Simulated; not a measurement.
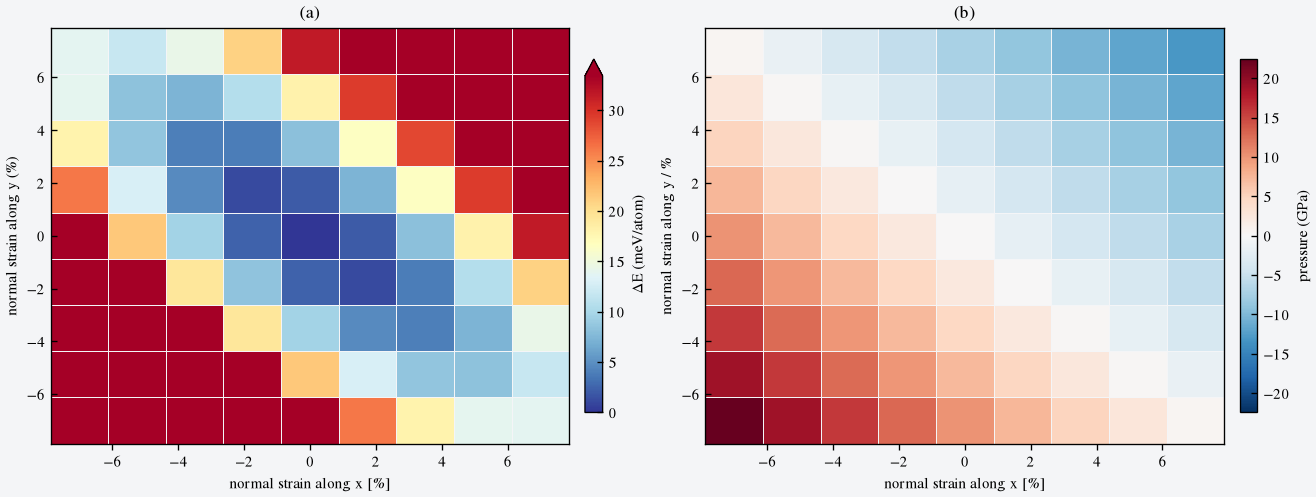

Ti (Fm-3m, No. 225; 1 atom in the cell). 
- The energy is mapped over two homogeneous strains (x, y and z along the cube axes).
- First axis: normal strain along x. Second axis: normal strain along y.
- Nothing is relaxed (symmetry fixes all fractional coordinates).
- The scan uses a 9 × 9 grid; 45 points were computed and 36 follow by symmetry.
- All energies are given in meV/atom relative to the lowest grid point.
- These are results of an electronic-structure code, DFT LDA, scalar-relativistic, plane waves, PAW, not measurements. Settings: cutoff 520 eV, k-mesh 20×20×20, gaussian smearing 0.15 eV, no spin polarisation.

Panel (a) is the energy and panel (b) the computed pressure on the same grid.

Drawn: one coloured cell a grid point, one colour for all values above the top of the scale.

Question: How does the pressure vary over the map, and what is it at the lowest grid point?

Answer: It runs from −13.0 GPa at normal strain along x = 7.00 %, normal strain along y = 7.00 % to 22.4 GPa at normal strain along x = −7.00 %, normal strain along y = −7.00 %. At the lowest grid point, normal strain along x = 0.00 %, normal strain along y = 0.00 %, it is 0.1 GPa.

```
normal strain along y ↓, normal strain along x →  −7.00  −5.25  −3.50  −1.75  0.00  1.75   3.50   5.25   7.00
                                            7.00    0.5   −1.7   −3.7   −5.6  −7.3  −8.9  −10.4  −11.8  −13.0
                                            5.25    2.6    0.3   −1.8   −3.8  −5.7  −7.4   −9.0  −10.4  −11.8
                                            3.50    4.9    2.5    0.2   −1.9  −3.9  −5.7   −7.4   −9.0  −10.4
                                            1.75    7.4    4.8    2.4    0.1  −2.0  −3.9   −5.7   −7.4   −8.9
                                            0.00   10.0    7.3    4.7    2.3   0.1  −2.0   −3.9   −5.7   −7.3
                                           −1.75   12.8    9.9    7.2    4.7   2.3   0.1   −1.9   −3.8   −5.6
                                           −3.50   15.8   12.8    9.9    7.2   4.7   2.4    0.2   −1.8   −3.7
                                           −5.25   19.0   15.8   12.8    9.9   7.3   4.8    2.5    0.3   −1.7
                                           −7.00   22.4   19.0   15.8   12.8  10.0   7.4    4.9    2.6    0.5
```

PAW datasets: the set soft_1.

Time and hardware: the run behind this needed 3.3 min of wall time on one thread of AMD EPYC 9R45 (Zen 5). The command was `dft run input.yaml --threads 1 --pin off --max-ram 2048MiB --backend cpu --events-out ev --progress --plain --runs-dir out`. The host was shared with other jobs. The program was a development build.
